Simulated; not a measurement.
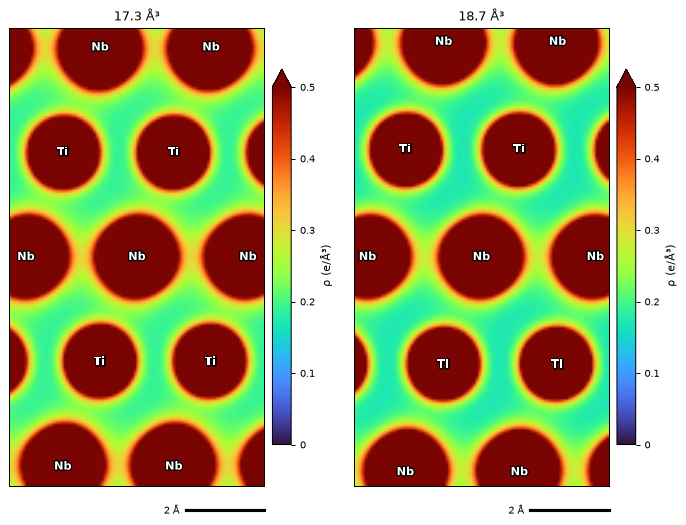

TiNb. The valence charge density (pseudo) of cells scaled evenly to different volumes (given per atom above each panel), on the (011̄) plane of each (indices in the axes of the cell below), at one length scale and on one colour scale.

A structure from a database of computed crystals, not necessarily the ambient phase.

Computed with an electronic-structure code, Kohn-Sham DFT of a periodic cell, PBE, built-in PAW.

In a PAW calculation such maps are meaningful between the atoms, not at the nuclei.

The largest cell:

```xyz
2
Lattice="1.6732 -2.3635 0.0000 1.6732 2.3635 0.0000 0.0000 0.0000 4.7371" Properties=species:S:1:pos:R:3 pbc="T T T"
Nb    0.0000    0.0000    0.0000
Ti    1.6732    0.0000    2.3685
```

| volume (Å³/atom) | Ti–Ti contact in the plane (Å) | ρ at its midpoint (e/Å³) | pressure (GPa) | 
| --- | --- | --- | --- |
| 17.32 | 2.821 | 0.191 | 2.2 | 
| 17.67 | 2.840 | ? | ? | 
| 18.73 | 2.896 | 0.174 | −7.7 | 

### Estimate the missing row, and compare with the calculation.

Over the known rows ln ρ falls by 1.24 per Å of Ti–Ti distance (the line through the two), which gives 0.187 e/Å³ at 2.840 Å; the calculation gives 0.186 e/Å³. For the pressure, a straight line in volume between the neighbouring rows gives −0.3 GPa; the calculation gives −0.6, lower because pressure rises ever faster on compression.

Run times: 3 timed runs behind this (PBE single point; inputs of 2 atoms) took 3.1 to 3.8 s of wall time each, on one thread of Intel Xeon at 2.3 GHz. Launch command: `dft run input.yaml --threads 1 --pin off --max-ram 3584MiB --backend cpu --events-out ev --progress --plain --runs-dir out`. The hosts were shared, and the program was a development build.
